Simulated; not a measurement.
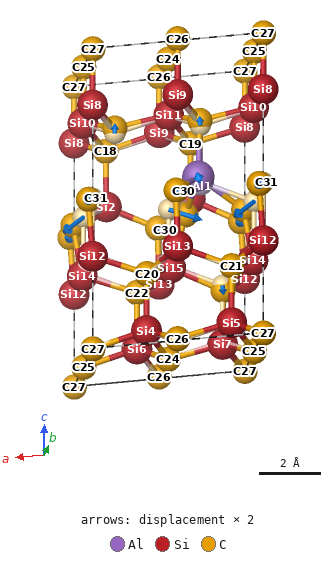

A relaxation of a defect cell of composition AlSi14C16. The starting structure is drawn faded, the final one solid; blue arrows show the displacements, 2 times their true length.

The picture is a ball-and-stick view of the cell of the calculation (origin shifted), seen from a free direction.

Theory: DFT PBE, scalar-relativistic, plane waves, PAW; settings changed.

Input
```yaml
crystal:
  lattice:
    - [3.0941201811, -5.3591733586, 0.0]
    - [-6.1882403624, 1.0e-10, 0.0]
    - [0.0, 0.0, -10.1293391981]
  atoms:
    - { symbol: Al, position: [-0.1666666667, 0.1666666667, 0.0621558122] }
    - { symbol: Si, position: [0.3333333333, 0.6666666667, 0.0621558122] }
    - { symbol: Si, position: [0.8333333333, 0.6666666667, 0.0621558122] }
    - { symbol: Si, position: [0.1666666667, 0.3333333333, 0.5621558122] }
    - { symbol: Si, position: [0.6666666667, 0.3333333333, 0.5621558122] }
    - { symbol: Si, position: [0.1666666667, 0.8333333333, 0.5621558122] }
    - { symbol: Si, position: [0.6666666667, 0.8333333333, 0.5621558122] }
    - { symbol: Si, position: [0.5, 0.5, 0.3121004435] }
    - { symbol: Si, position: [1.0, 0.5, 0.3121004435] }
    - { symbol: Si, position: [0.5, 1.0, 0.3121004435] }
    - { symbol: Si, position: [1.0, 1.0, 0.3121004435] }
    - { symbol: Si, position: [0.5, 0.5, 0.8121004435] }
    - { symbol: Si, position: [1.0, 0.5, 0.8121004435] }
    - { symbol: Si, position: [0.5, 1.0, 0.8121004435] }
    - { symbol: Si, position: [1.0, 1.0, 0.8121004435] }
    - { symbol: C, position: [0.3333333333, 0.1666666667, 0.2501925541] }
    - { symbol: C, position: [0.8333333333, 0.1666666667, 0.2501925541], spin: -0.38 }
    - { symbol: C, position: [0.3333333333, 0.6666666667, 0.2501925541] }
    - { symbol: C, position: [0.8333333333, 0.6666666667, 0.2501925541] }
    - { symbol: C, position: [0.1666666667, 0.3333333333, 0.7501925541] }
    - { symbol: C, position: [0.6666666667, 0.3333333333, 0.7501925541] }
    - { symbol: C, position: [0.1666666667, 0.8333333333, 0.7501925541] }
    - { symbol: C, position: [0.6666666667, 0.8333333333, 0.7501925541] }
    - { symbol: C, position: [0.0, 0.0, 0.4995521901] }
    - { symbol: C, position: [0.5, 0.0, 0.4995521901] }
    - { symbol: C, position: [0.0, 0.5, 0.4995521901] }
    - { symbol: C, position: [0.5, 0.5, 0.4995521901] }
    - { symbol: C, position: [0.0, 0.0, 0.9995521901] }
    - { symbol: C, position: [0.5, 0.0, 0.9995521901] }
    - { symbol: C, position: [0.0, 0.5, 0.9995521901] }
    - { symbol: C, position: [0.5, 0.5, 0.9995521901] }
basis:
  ecutwfc: 420
  xc_grid: 2
kpoints:
  mp_grid: { grid: [2, 2, 2], shift: [0.0, 0.0, 0.0] }
hamiltonian:
  xc: pbe
scf:
  occupations: { method: fermi_dirac, width: 0.025 }
output:
  forces: true
  eigenvalues: true
magnetization:
  spin_polarized: true
relax:
  adjacent_minimum: "off"
  f_tol: 0.02
  max_steps: 60
```

Command:
```bash
dft run input.yaml --threads 4 --pin off --max-ram 8192MiB --backend cpu --events-out ev --progress --plain --runs-dir out
```

> Atoms of which element are displaced furthest, and by how much?

Carbon: up to 0.59 Å, against 0.20 Å for aluminium.

> What happened in the run?

Over 8 accepted moves (10 points after the start) the energy falls by 1.617 eV per cell of the calculation. Largest force component: 2.1 eV/Å at the start, 0.0071 eV/Å at the end. The line search rejected the trial step at point 6 of the run, counted from 0. 1 step only repeated the SCF at the same geometry. The largest moves, 0.59 Å, are those of C28 and C29. C28 goes roughly along [−2 −1 0]. By element the largest moves are C 0.59 Å, Al 0.20 Å, Si 0.10 Å. The cell doesn't change. Among the contacts that change: C28–C29 3.094 → 2.103 Å, Si2–C29 1.896 → 1.830 Å, Si2–C30 1.896 → 1.836 Å, Si8–C16 1.893 → 1.842 Å. Bond angles that change, for instance: C28–Al1–C29 109.4° → 66.0°, C28–Si3–C31 109.4° → 78.8°, C23–Si15–C28 109.3° → 97.2°. The run took 26 s on 4 threads of AMD EPYC 9R45 96-Core Processor (Zen 5), on a shared host, peak memory 1.3 GiB.

Limits of the set-up: the periodic images lie only 6.2 Å apart, so the values are limited by the cell's size.
